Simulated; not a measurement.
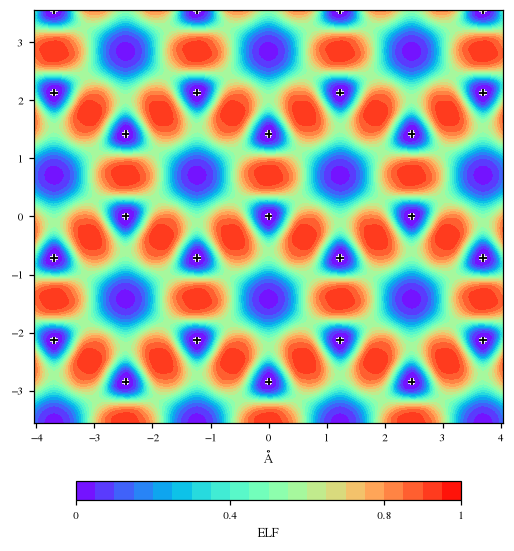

The ELF on a plane through atoms (crosses mark nuclei in the plane).

All numbers below come from DFT PBE+D3(BJ), scalar-relativistic, plane waves, PAW.

Candidates:
A. C, a = 2.46 Å, b = 2.46 Å, c = 6.74 Å, α = 90.00°, β = 90.00°, γ = 120.00°. Space group P6₃/mmc.
B. BC32 (slab), a = 4.93 Å, b = 4.93 Å, c = 29.11 Å, α = 90.00°, β = 90.00°, γ = 120.00°. Computed without spin polarisation.
C. InAs, a = 6.11 Å, b = 6.11 Å, c = 6.11 Å, α = 90.00°, β = 90.00°, γ = 90.00°. Space group F-43m.

Which system is this?

Answer. Candidate A: C on the (001) plane of the conventional cell, which holds C. C–C (1.42 Å): the ELF peaks at about 0.95 between the atoms.

Cost: 3 timed runs behind this (inputs of 2 to 33 atoms) took 4.5 to 53 s of wall time each, on 1 to 8 threads of various AMD EPYC, Arm Neoverse and Intel Xeon processors. The hosts were shared, and the program was a development build.
